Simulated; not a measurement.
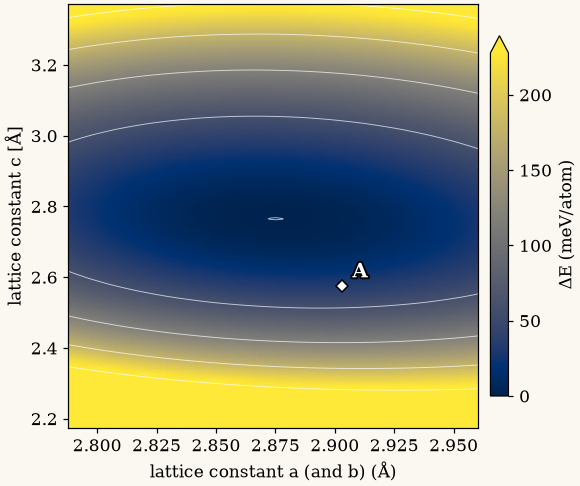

BeB2 (P6/mmm, No. 191; 3 atoms in the cell). The energy is mapped over the lattice constants a and c of the conventional cell. Coordinates scanned: (1) lattice constant a (and b); (2) lattice constant c. Nothing is relaxed (symmetry fixes all fractional coordinates). The grid has 7 × 7 points. Points are written as (first, second). Energies are in meV/atom, from the lowest grid point. Level of theory: DFT LDA+D3(BJ), scalar-relativistic, plane waves, PAW. Settings: cutoff 520 eV, k-mesh 15×15×14 in the order of the run's cell vectors, gaussian smearing 0.15 eV, no spin polarisation.

In the figure: a smooth colour map with a few white contour lines, one colour for all values above the top of the scale, the point A. Between grid points the surface is interpolated.

Question: Which way does the force act at A, and how strong is it?

Answer: A, at (2.903 Å, 2.574 Å), is not a stationary point. The computed force is 105 meV/atom for each Å towards smaller values of lattice constant a (and b) and 340 meV/atom for each Å towards larger values of lattice constant c.

Run time: the run behind this (3 atoms in its input) needed 4.3 min (wall time) on one thread of Arm Neoverse N1. Launch command: `dft run input.yaml --threads 1 --pin off --max-ram 2048MiB --backend cpu --events-out ev --progress --plain --runs-dir out`. The host was shared with other jobs. The program was a development build.
